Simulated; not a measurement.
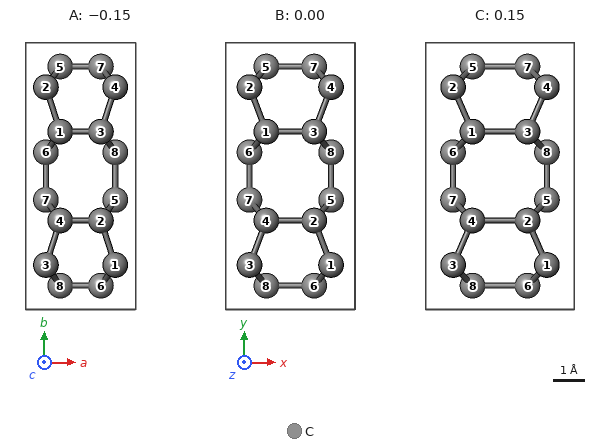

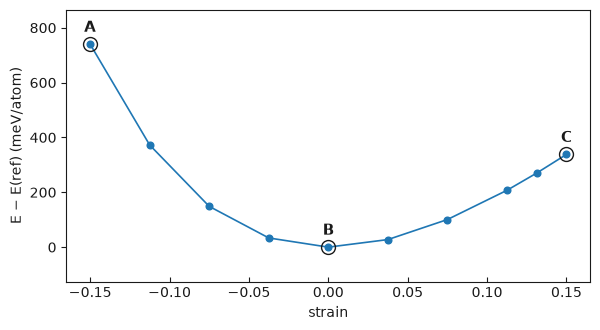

A scan of crystalline C (Cmmm): the cell is strained along x alone, with the atoms kept at their fractional coordinates. x, y and z are the Cartesian axes of the input. The lettered frames are marked on the plot. Style: ball-and-stick. Shown: the conventional cell (2 times the calculation's cell), repeated 1 × 1 × 2 with one cell outlined, along the c axis. Lengths and directions refer to the drawn axes.

The calculation used an electronic-structure code, DFT LDA, scalar-relativistic, plane waves, PAW. Set-up: plane-wave cutoff 420 eV; k-point mesh 6 × 6 × 10; occupations gaussian; smearing width 0.05 eV; no spin polarisation. Energies (free energies at the smearing named) are counted from the relaxed crystal.

**Describe the profile.**

The lowest computed point lies at the strain 0.00 (0 meV/atom). At the ends of the scan the energy is 740 meV/atom (−0.15) and 338 meV/atom (0.15). The distortion keeps the space group Cmmm. At the strain −0.15 the cell of the drawing goes a 4.207 → 3.576 Å.

Timing: 10 of the runs behind this (LDA single point; inputs of 8 atoms) took 6 to 13 s of wall time each (median 7.9 s), on 2 threads of Intel Xeon at 2.5 GHz (Skylake/Cascade Lake). The hosts were shared, and the program was a development build.
